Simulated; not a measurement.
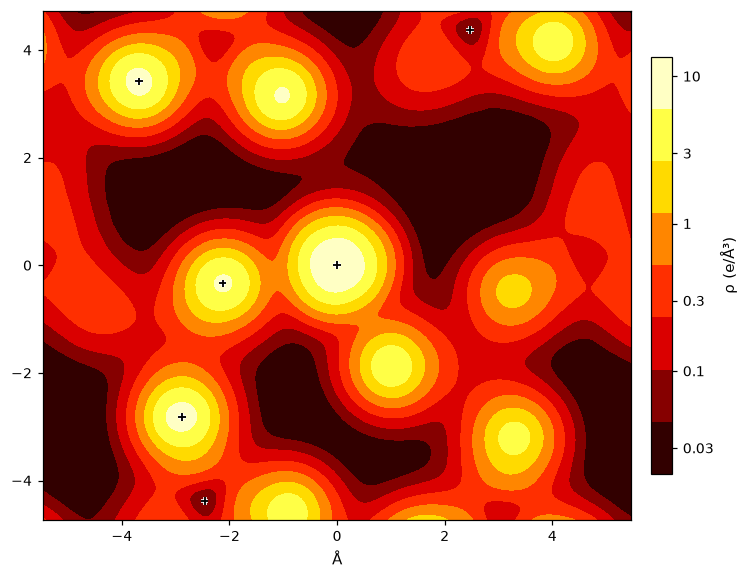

The valence electron density on a plane through atoms (crosses mark nuclei in the plane).

All numbers below come from DFT PBE+U, scalar-relativistic, plane waves, PAW.

Candidates:
A. EuIn15O24 (cell charge −1, with a compensating background) (cell with a defect), a = 8.10 Å, b = 8.10 Å, c = 8.10 Å, α = 86.97°, β = 86.97°, γ = 86.97°. Hubbard U of 6 eV on Eu f only; spin-polarised.
B. EuSi7O16 (cell with a defect), a = 7.11 Å, b = 7.11 Å, c = 7.37 Å, α = 90.00°, β = 90.00°, γ = 90.00°. Hubbard U of 6 eV on Eu f only; spin-polarised.

Which system is this?

Answer. Candidate B: EuSi7O16 on the (111) plane of the calculation cell, which holds Eu, Si and O. Si–O (1.62 Å): ρ is about 1.2 e/Å³ halfway. Eu–O (2.17 Å): ρ is about 0.69 e/Å³ halfway.

Run times: of two timed runs behind this (PBE+U relaxation; inputs of 24 to 40 atoms), the shorter took 70 s of wall time and the longer 2.9 min, on 8 threads of Arm Neoverse V1. The hosts were shared with other jobs. The program was a development build.
